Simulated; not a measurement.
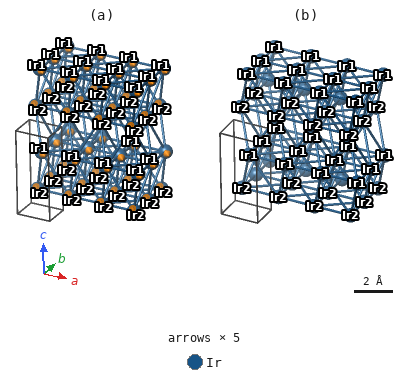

The structure of crystalline Ir (set up in P-1) before (left) and after (right) a relaxation, at one scale. The orange arrows give the displacements (the part carried along by the change of the cell is left out), 5 times their true length.

The picture is a ball-and-stick view of the cell of the calculation, repeated 4 × 3 × 2 with one cell outlined, seen slightly off an axis.

Case: all atoms moved at random, sigma 0.15 Å for each component, cell strained at random, sigma 0.06; relaxed back.

All numbers below come from an electronic-structure code, DFT PBEsol, scalar-relativistic, plane waves, PAW.

The input:
```yaml
crystal:
  lattice:
    - [2.4813367897, -0.0591678908, 0.0713053273]
    - [-1.2919092914, 2.2801082307, -0.1030494659]
    - [0.1155949592, -0.1261611322, 4.5948059763]
  atoms:
    - { symbol: Ir, position: [0.6386852093, 0.3623853337, 0.7534614296] }
    - { symbol: Ir, position: [0.3613147907, 0.6376146663, 0.2465385704] }
basis:
  ecutwfc: 420
kpoints:
  mp_grid: { grid: [12, 12, 8] }
hamiltonian:
  xc: pbesol
scf:
  occupations: { method: gaussian, width: 0.15 }
output:
  forces: true
  stress: true
  eigenvalues: true
relax:
  adjacent_minimum: "off"
  f_tol: 0.01
  max_steps: 80
  cell: { stress_tol: 0.1 }
```

Launched with:
```bash
dft run input.yaml --threads 1 --pin off --max-ram 2560MiB --backend cpu --events-out ev --progress --plain --runs-dir out
```

Q: What changed between the two?

A: Over 6 accepted moves (8 points after the start) the energy falls by 543 meV per atom. Largest force component: 1.3 eV/Å at the start, under 0.0001 eV/Å at the end. The pressure goes from 60.19 to 0.03 GPa. At 2 points the geometry stayed and the basis and grid were re-selected for the new cell (energy shift of 1.8 meV per atom at most each time). The largest moves relative to the cell, 0.14 Å, are those of Ir1 and Ir2. Ir1 goes roughly along [1 −1 0]. The volume changes by +10.2 %, with a 2.483 → 2.716 Å (+9.4 %), b 2.623 → 2.716 Å (+3.6 %), c 4.598 → 4.417 Å (−3.9 %), α 94.3° → 90.0°, β 86.9° → 90.0°, γ 120.9° → 120.0°. Near-neighbour distances that change, for instance: Ir1–Ir1 2.483 → 2.716 Å, Ir1–Ir2 2.496 → 2.709 Å, Ir1–Ir1 (another image) 2.520 → 2.716 Å, Ir1–Ir2 (another image) 2.892 → 2.709 Å. The space group (tolerance 0.01 Å) goes from P-1 (No. 2) to P6_3/mmc (No. 194). Cost: 2.6 min on 1 thread of Arm Neoverse V2, on a shared host, peak memory 0.54 GiB.
